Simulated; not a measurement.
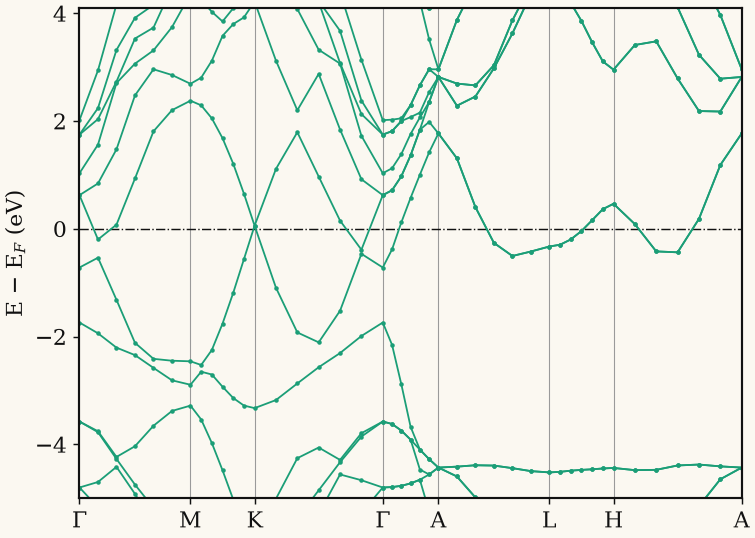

Band structure. Energies are counted from the Fermi level. The path runs straight from each named point to the next. The path has few k points, so lines between them are rough.

Which Bravais lattice do the labels of the path belong to?

A hexagonal (primitive) lattice: the path Γ–M–K–Γ–A–L–H–A runs through the special points of its Brillouin zone.

Calculation on NiAs-type HfN, space group P6_3/mmc, 4 atoms in the cell; a = 3.134 Å, c = 5.417 Å (hexagonal axes).

Level of theory: PBEsol, all-electron LAPW, no spin polarisation, no spin-orbit coupling, 10×10×5 k mesh, Fermi-Dirac smearing of 0.05 eV.

Does this material conduct, going by its bands?

A metal: bands cross the Fermi level along this path.

Which levels at K lie nearest to the Fermi level?

At K the nearest levels lie 3.33 eV below and 0.06 eV above the Fermi level.

Spin-orbit coupling is left out, which matters for Hf. The usual form of HfN is rocksalt. Bands are joined in order of energy, so crossings between the computed points show as kinks or gaps.

Run time: the PBEsol band structure behind this (4 atoms in its input) took 27 s on 2 threads of Arm Neoverse V1, with a peak memory of 0.49 GiB. Launch command: `dft run input.yaml --threads 2 --pin off --max-ram 8192MiB --backend cpu --events-out ev --progress --plain --runs-dir out`. The host was shared, so the time is rough. The program was a development build.
